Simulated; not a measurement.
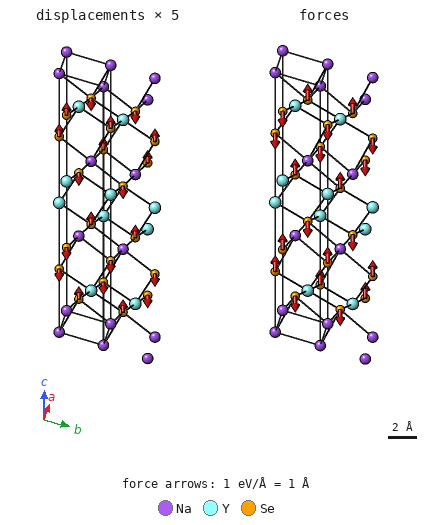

Left: a symmetric starting cell of NaYSe₂, with red arrows for the displacements applied to it (without the part that the change of the cell carries along). Right: the displaced structure with the computed forces. Besides, the cell is strained by +0.4 % along c and +1.9 % across it (volume +4.1 %). The picture is a ball-and-stick view of the conventional cell (3 times the calculation's cell), repeated 1 × 2 × 1 with one cell outlined, seen from a free direction. Lengths and directions refer to the drawn axes.

Computed with DFT PBE, scalar-relativistic, plane waves, PAW. Set-up: plane-wave cutoff 420 eV; k-point mesh 9 × 9 × 9; occupations gaussian; smearing width 0.02 eV; no spin polarisation.

How do the forces relate to the distortion?

Answer. The Se atoms are displaced by 0.21 Å relative to the cell. No relaxation follows. The starting cell wasn't computed here and needn't be at equilibrium, so the pressure needn't be due to the change alone. Among the bonded contacts that change: Na–Se 3.018 → 3.191 Å, Se–Y 2.872 → 2.800 Å. The space group stays R-3m (No. 166). The pressure is 2.5 GPa (not all of it need come from the change, since the unchanged cell can be under pressure at this level too). The principal stresses (compression positive) are 3.4 GPa along c and 2.1 GPa across it. The largest forces, 1.3 eV/Å, act on 2 Se atoms of the calculation's cell. The forces point straight back along the displacements (cosine −1.00).

Timing: the PBE single point behind this (4 atoms in its input) needed 24 s of wall time on one thread (processor not recorded). The command was `dft run input.yaml --threads 1 --pin off --max-ram 1331MiB --backend cpu --events-out ev --progress --plain --runs-dir out`. The program was a development build.
